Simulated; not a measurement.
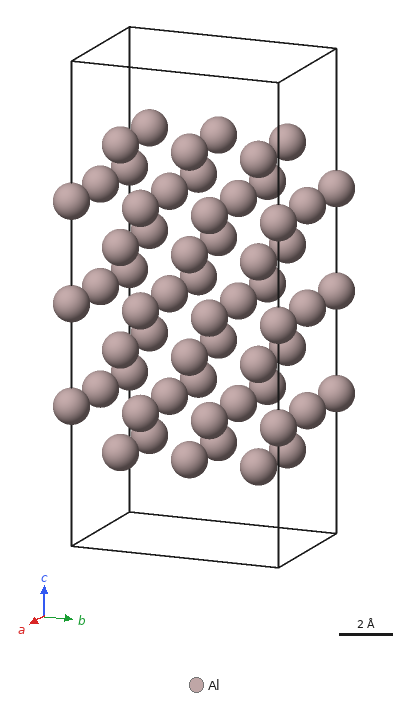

**Figure 1.** The structure as given in the input (spheres-only view of the 2 × 3 repeat of the cell, with the vacuum cut short, seen slightly off an axis).

# Single-point calculation, with input and output: Al

Al (slab, 7 atoms in the cell), computed with DFT PBE, scalar-relativistic, plane waves, PAW, no spin polarisation.

The structure derives from an entry of the Crystallography Open Database. Figures and captions count atoms from 1; the log counts them from 0 in places.

**What the program printed**
```
Engine: dft, x86_64-unknown-linux-gnu
Pseudopotentials: kind: paw
Pseudopotential: Al, paw, valence charge 3, recommended cutoff 420 eV (normal), Al.paw
Functional definition: PBE
  parameter kappa = 0.804
  parameter beta = 0.06672455060314922
  exchange = pbe_x(kappa = kappa, mu = beta*pi^2/3)
  correlation = pbe_c(beta = beta)
Crystal: 7 atoms, lattice volume = 221.516 Å³
Basis set: ecut = 420 eV, 4327 PW (Γ), exchange–correlation on 40×40×384 points (8 copies of the dense FFT grid, shifted against one another)
Bands: 18, of which v1, the nominal top of the filled ones, is band 11 counted from 1 (10 counted from 0)
Symmetry: 8 space group operations
k-points: 28 of 144
Non-local potential: Al, projectors of the file, l = 0: 2, l = 1: 2, l = 2: 1
PAW form: soft (Blöchl's): semilocal exchange-correlation on the pseudo side does not see the compensation charge
PAW one-centre angular grid: Al, 110 points (default); XC on 64 Gauss nodes
Initial density: superposition of atomic densities (neutral atoms: chi_scale 0, normalization atom), corrected by the library's trained network
Initial wavefunctions: pseudopotential atomic-orbital guess
Functional: x = pbe(κ = 0.804, μ = 0.2195149727645171), c = pbe(β = 0.06672455060314922)
SCF iter   1: F=—  HF=-3761.599890 eV  |F-HF|=—  |Δ(HF+E_count)|=         —  Δρ=1.83e-3  dr2=1.95e-1  ethr=1.77e-3  p=0.000 e·Å  D=4.85e-14 V/Å  ΔV_dip=-0.00 eV  dr2_dipole=5.35e-6  V_vac-E_F(+/−)=4.10/4.10 eV  ⟨swp⟩=9.1  Hψ=3726  notcnv=0
efield: sawtooth ramp at fractional position 0.9500 (placed from the atoms, in the widest stretch of the axis that holds none; the zero of the levels goes with the place), width 0.1000; the density the first Hamiltonian is built on has a dipole p = 0.000 e·Å; the dipole correction subtracts the counter field D = 4.85e-14 V/Å, which shifts the + side's vacuum level by -0.00 eV against the − side's; the planar-averaged density in the ramp window peaks in size at 1.6e-4 e/Å³
preconditioner: auto → LDOS  [metal: Δε(μ)=0.041 eV  Ē_g=6.709 eV  σ=0.100 eV  W_gap=0.23  n_scr=14 (ndim 8)  ℏωp=11.4 eV  f_vac=0.382  D(μ)=3.07/eV (n_scr^D=12)  β→1.0]
SCF iter   2: F=—  HF=-3761.592197 eV  |F-HF|=—  |Δ(HF+E_count)|=   7.69e-3  Δρ=8.39e-4  dr2=1.99e-2  ethr=9.28e-4  p=0.000 e·Å  D=2.11e-5 V/Å  ΔV_dip=-0.00 eV  dr2_dipole=6.26e-6  V_vac-E_F(+/−)=4.27/4.27 eV  ⟨swp⟩=1.4  Hψ=753  notcnv=0  defer=16
SCF iter   3: F=—  HF=-3761.591334 eV  |F-HF|=—  |Δ(HF+E_count)|=   8.63e-4  Δρ=1.40e-4  dr2=3.08e-4  ethr=9.45e-5  p=0.000 e·Å  D=3.25e-6 V/Å  ΔV_dip=-0.00 eV  dr2_dipole=3.93e-7  V_vac-E_F(+/−)=4.25/4.25 eV  ⟨swp⟩=1.3  Hψ=484  notcnv=0  defer=16
SCF iter   4: F=—  HF=-3761.591383 eV  |F-HF|=—  |Δ(HF+E_count)|=   4.88e-5  Δρ=3.18e-5  dr2=1.22e-5  ethr=1.46e-6  p=-0.000 e·Å  D=-5.93e-7 V/Å  ΔV_dip=0.00 eV  dr2_dipole=1.02e-9  V_vac-E_F(+/−)=4.25/4.25 eV  ⟨swp⟩=2.3  Hψ=749  notcnv=0  defer=16
SCF iter   5: F=—  HF=-3761.591773 eV  |F-HF|=—  |Δ(HF+E_count)|=   3.90e-4  Δρ=8.93e-6  dr2=9.15e-7  ethr=5.80e-8  p=0.000 e·Å  D=3.34e-8 V/Å  ΔV_dip=-0.00 eV  dr2_dipole=1.40e-10  V_vac-E_F(+/−)=4.25/4.25 eV  ⟨swp⟩=2.4  Hψ=751  notcnv=0  defer=16
SCF iter   6: F=-3761.591773 eV  HF=-3761.591773 eV  |F-HF|=7.10e-9  |Δ(HF+E_count)|=   1.60e-8  Δρ=2.06e-6  dr2=4.77e-8  ethr=4.76e-10  p=0.000 e·Å  D=2.80e-8 V/Å  ΔV_dip=-0.00 eV  dr2_dipole=1.73e-11  V_vac-E_F(+/−)=4.25/4.25 eV  ⟨swp⟩=19.8  Hψ=4646  notcnv=0
SCF 1 converged in 6 iterations: F = -3761.591773 eV  dr2 = 4.77e-8
  greatest PAW one-centre occupation: 0.476 electrons in one spin orbital (limit 2), on the Al atom at site 6 (counted from 0), in its partial waves of l = 0
WARN: The input density's exchange-correlation potential varies sharply where the density is thin. Do not read a vacuum level from v_tot or v_xc, or from such a field of the output density. On a cell that repeats whose density bears no net charge and no dipole along the vacuum's axis use v_es (v_loc + v_h of the components); under efield.dipole_correction with no amplitude use v_es + v_field, which holds any external_charges[].barrier, or the levels of the report's work_function block, which leave it out; under a non-zero efield.amplitude the vacuum is tilted and has no level; on a cell that repeats and bears such a dipole with no correction it is tilted too, and efield.dipole_correction with no amplitude gives each side of its ramp a level where efield: is served; in a cell that repeats whose density bears a net charge (total_charge, or a fill off its count) it is curved and has none; of a slab under crystal.periodic whose density bears no net charge use v_es, which has a level on each side, short of where the two are joined; of another it falls or rises all the way out and has none; of a slab beside external_charges read slab_vacuum_level instead, which it has where they leave it neutral. The grid or the basis barely resolves most such structure, and the values can differ between equally converged runs; as a rule a tighter scf.convergence.dr2_threshold does not remove it. Where the density itself ripples (under the LDA too) a higher basis.ecutwfc lessens it. The files hold the spikes' plane waves up to the density's cutoff. Files: v_tot and the like, and their columns of v_z.tsv (output.write_potential); v_xc and the like, and their columns of v_comp_z.tsv (output.write_potential_components); where files of the output density stand in their place, no point of their own thin density is over the threshold below, and this is of outcome.potential() and, of a run that writes arrays (npy), the arrays of these names. Measured: with its Gaussian average of σ = 0.25 Å subtracted twice, the exchange-correlation potential is over 0.1 eV at 62 of the grid points where the equally averaged density (valence and model cores) is under 1e-3 e/Å³, and 0.200 eV at the most among them, at an averaged density of 1.7e-7 e/Å³. See output.write_potential in the manual, Limitations
SCF converged after 6 iterations
Free energy (F): -3761.591773 eV
Harris-Foulkes:  -3761.591773 eV  (|F-HF|=7.10e-9)
Internal energy: -3761.575122 eV  (E = F + TS)
E sigma→0 (E₀):  -3761.583448 eV
Entropy (-TS):   -0.016651 eV (-2.379 meV/atom)
Fermi energy:    2.165761 eV
Dipole field:    D = -0.000005 V/Å  (p = -0.000006 e·Å, saw-weighted, corrected)
Work function:   Φ+ = 4.2451 eV   Φ− = 4.2450 eV
Levels:          The Fermi level and band energies are counted from a zero that moves with the ramp; work functions are not
--- Per-component energies (eV) ---
  E_band       = -43.640397
  E_kinetic    = 154.421978
  E_local      = -4982.507300  (includes V_loc(G=0)·N_el)
  E_nonlocal   = 72.903760
  E_hartree    = 2467.954605
  E_xc         = -275.274922
  E_vxc        = -198.846036  (∫ρ·V_xc dr)
  E_paw        = -3271.197671  (= ΣΔE_a)
  E_vpaw       = -25.509432  (= ΣTr[D̂ρ^β])
  E_aug_tail   = -0.000015  (compensation charges beyond the density's cutoff)
  E_efield     = 0.000000  (sawtooth field / dipole correction)
  E_vefield    = 0.000000  (∫n·V_field dr)
  E_ewald      = 2072.124443
  E_smearing   = -0.016651  (= −TS)
  E_closure    = 0.000000  (closes the sum)
  Σ components = -3761.591773   (vs F -3761.591773, Δ=0.00e0)
--- Forces (eV/Å), atoms counted from 1 ---
  atom   1  Al     0.00000000     0.00000000    -0.11195860
  atom   2  Al    -0.00000000     0.00000000     0.14656905
  atom   3  Al    -0.00000000     0.00000000    -0.04062561
  atom   4  Al     0.00000000     0.00000000     0.00000011
  atom   5  Al     0.00000000     0.00000000     0.04062621
  atom   6  Al    -0.00000000     0.00000000    -0.14656920
  atom   7  Al     0.00000000     0.00000000     0.11195853
  max |Σ_I F_I| component: 4.85e-7 eV/Å
--- Stress (GPa, compression-positive) ---
       -1.151316       0.000000      -0.000000
        0.000000      -1.151316       0.000000
        0.000000       0.000000       0.243353
  P = ⅓ Tr σ = -0.6864 GPa (-6.864 kbar)
--- Band table (eV; the first three rows and the last of 28) ---
  k-point 0: bands = ["-8.8119", "-8.3057", "-7.5087", "-6.3732", "-4.9815", "-3.3358", "-1.3949", "-0.1108", "2.4646", "4.3800", "5.6783", "6.5660", "6.7984", "7.5317", "7.8877", "7.8877", "8.0173", "8.3247"]
  k-point 1: bands = ["-8.6863", "-8.1804", "-7.3841", "-6.2495", "-4.8588", "-3.2141", "-1.2738", "0.0055", "2.5796", "4.4894", "5.5204", "5.8012", "5.9856", "6.6841", "6.6979", "6.9491", "7.7562", "7.9949"]
  k-point 2: bands = ["-8.3101", "-7.8054", "-7.0111", "-5.8790", "-4.4911", "-2.8498", "-0.9118", "0.3537", "2.8327", "3.3285", "3.6482", "4.4131", "4.8872", "5.4970", "6.1807", "6.7894", "7.0637", "7.3092"]
  k-point 27: bands = ["-0.6181", "-0.6181", "-0.1532", "-0.1532", "0.5794", "0.5794", "0.6887", "0.7216", "1.1261", "1.2661", "1.6373", "1.6373", "1.7709", "2.2344", "2.9006", "2.9432", "2.9432", "3.4123"]
```

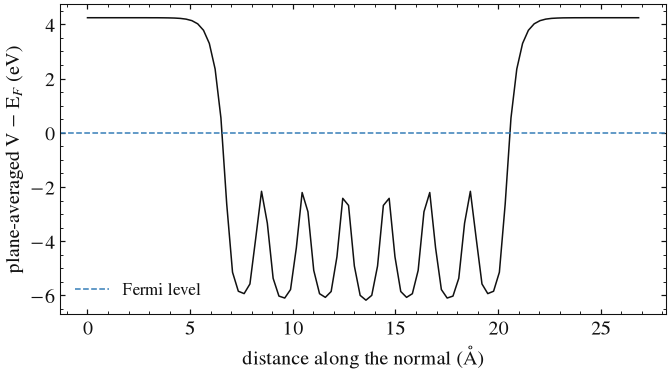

**Figure 2.** Plane average of the electrostatic potential energy of an electron across the cell, from the Fermi level. The vacuum level lies 4.25 eV above the Fermi level.

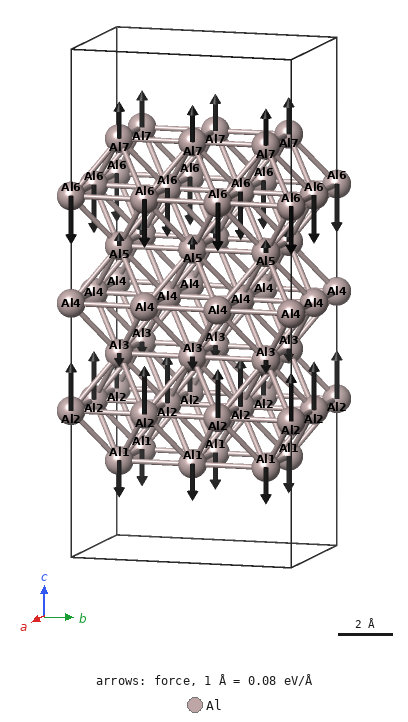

**Figure 3.** Forces on the atoms as black arrows (ball-and-stick view of the 2 × 3 repeat of the cell, with the vacuum cut short, seen slightly off an axis; atoms are numbered from 1 in the order of the input). The largest act on Al2, Al6 (0.15 eV/Å); Al1, Al7 (0.11 eV/Å). The geometry is not a stationary point of this energy.

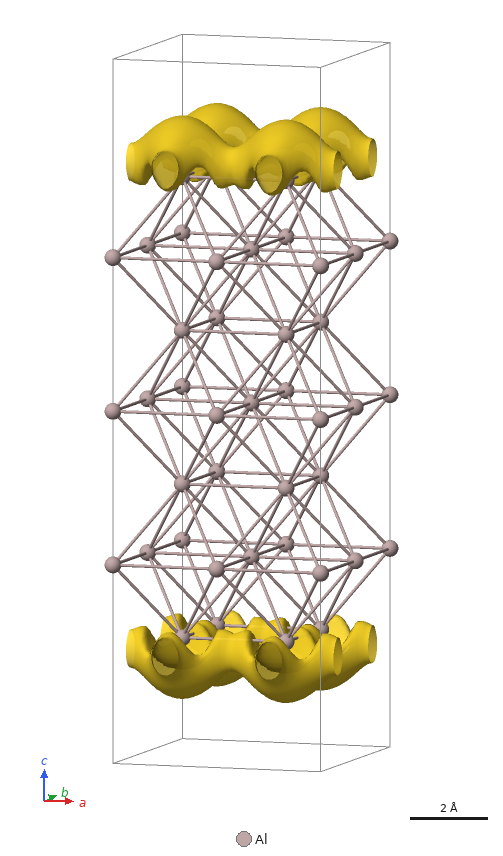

**Figure 4.** Isosurface of the electron localisation function at 0.7 (yellow), seen slightly off an axis. Only the valence region is drawn (cores and ρ < 0.01 e/Å³ removed). Sticks mark near contacts. Counts are for one cell; the picture repeats the cell along the surface. Along the contacts the grid gives the following. Al–Al (2.86 Å): the ELF is about 0.75 at the midpoint; no shared electron pair. In a PAW calculation such maps are meaningful between the atoms, not at the nuclei.

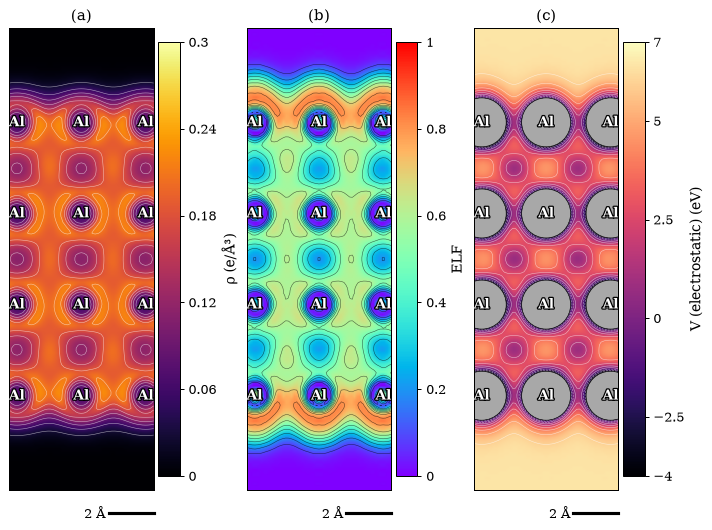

**Figure 5.** (a) valence charge density (pseudo); (b) ELF; (c) electrostatic potential energy of an electron on the (010) plane of the calculation cell, a cut from vacuum to vacuum. Grey discs, where drawn, cover atomic cores. Atoms in the plane: Al. Al–Al (2.86 Å): ρ at the midpoint is about 0.21 e/Å³; the ELF is about 0.75 at the midpoint; no localised pair between them. The density dies away to nearly zero in the vacuum.

This output came from the following input.

**The input**
```yaml
crystal:
  lattice:
    - [2.8577415166, 0.0, 0.0]
    - [0.0, 2.8577415166, 0.0]
    - [0.0, 0.0, 27.1243704318]
  atoms:
    - { symbol: Al, position: [0.5, 0.5, 0.2765041135] }
    - { symbol: Al, position: [0.0, 0.0, 0.3510027423] }
    - { symbol: Al, position: [0.5, 0.5, 0.4255013712] }
    - { symbol: Al, position: [0.0, 0.0, 0.5] }
    - { symbol: Al, position: [0.5, 0.5, 0.5744986288] }
    - { symbol: Al, position: [0.0, 0.0, 0.6489972577] }
    - { symbol: Al, position: [0.5, 0.5, 0.7234958865] }
basis:
  ecutwfc: 420
kpoints:
  mp_grid: { grid: [12, 12, 1] }
hamiltonian:
  xc: pbe
scf:
  occupations: { method: gaussian, width: 0.1 }
output:
  forces: true
  stress: true
  eigenvalues: true
  write_density: true
  write_potential: true
  elf: true
  volumetric_format: npy
efield:
  axis: 3
  dipole_correction: true
```

Command:
```bash
dft run input.yaml --threads 1 --pin off --max-ram 2560MiB --backend cpu --events-out ev --progress --plain --runs-dir out
```

**Key numbers**

| quantity | value |
| --- | --- |
| outcome | converged |
| electrons treated | 21 |
| free energy | −3761.5918 eV |
| work function, top face | 4.25 eV |
| work function, bottom face | 4.25 eV |
| Fermi energy | 2.166 eV |
| gap on the k-point mesh | none (metallic) |
| work function (upper face) | 4.25 eV |
| largest force (length of the vector) | 0.147 eV/Å |
| hardware | 1 thread of AMD EPYC (Zen 5), 64 GiB of memory available, shared host |
| wall time | 4.3 s |
| peak memory | 0.54 GiB |

**Remarks**

The program warns: the exchange-correlation potential is rough where the density is thin.
